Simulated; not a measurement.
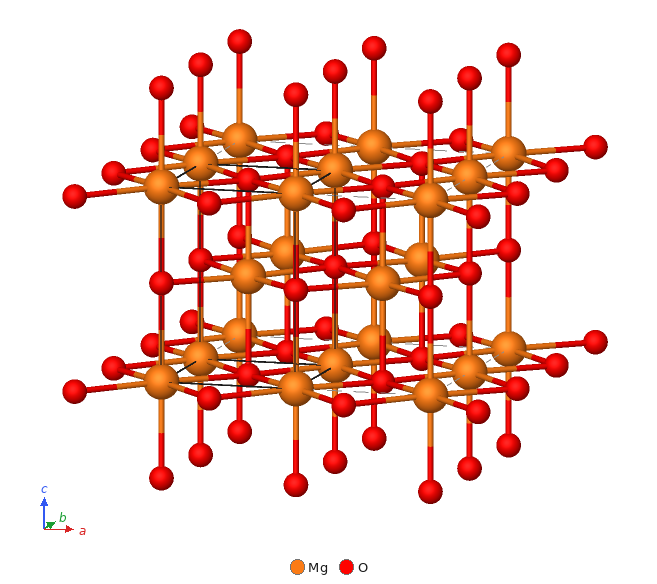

Ball-and-stick representation of a periodic structure, projected slightly off an axis. Shown are 2×2×1 repeats of the simulation cell, one of them outlined in solid lines. Some atoms of the next cells are drawn as well.

The run was set up as follows:
```yaml
crystal:
  lattice:
    - [0.0, -2.13515, -2.13515]
    - [0.0, 2.13515, -2.13515]
    - [4.2703, 0.0, 0.0]
  atoms:
    - { symbol: Mg, position: [0.5, 0.5, 0.4991577445] }
    - { symbol: Mg, position: [0.0, 0.0, 0.0008422555] }
    - { symbol: O, position: [0.5, 0.5, -0.0070252675] }
    - { symbol: O, position: [0.0, 0.0, 0.5070252675] }
basis:
  ecutwfc: 420
kpoints:
  mp_grid: { grid: [8, 8, 6] }
hamiltonian:
  xc: pbe
scf:
  occupations: { method: gaussian, width: 0.05 }
output:
  forces: true
  stress: true
  eigenvalues: true
```
Run as:
```sh
dft run input.yaml --threads 2 --pin off --max-ram 5120MiB --backend cpu --events-out ev --progress --plain --runs-dir out
```

Theory: DFT PBE, scalar-relativistic, plane waves, PAW. Numerical settings: a 420 eV plane-wave basis, the zone sampled with 8×8×6 points, Gaussian smearing of 0.05 eV, no spin polarisation.

> Does it come out as a metal, or with a gap?

An insulator at this level, with a gap of 4.34 eV on the k-mesh (the true edges may lie between mesh points, so the gap can be somewhat smaller).

> Under what pressure is the structure?

The computed pressure is -1.6 GPa (stretched: it would shrink).

Provenance: a measured structure from the Crystallography Open Database. The cell was then strained or its atoms displaced on purpose. It was the input of a calculation with the program.

Timing: the PBE single point behind this (4 atoms in its input) took 1.2 s of wall time on 2 threads of Intel Xeon Platinum 8259CL (Skylake/Cascade Lake), with a peak memory of 0.38 GiB. The host was shared, and the program was a development build.
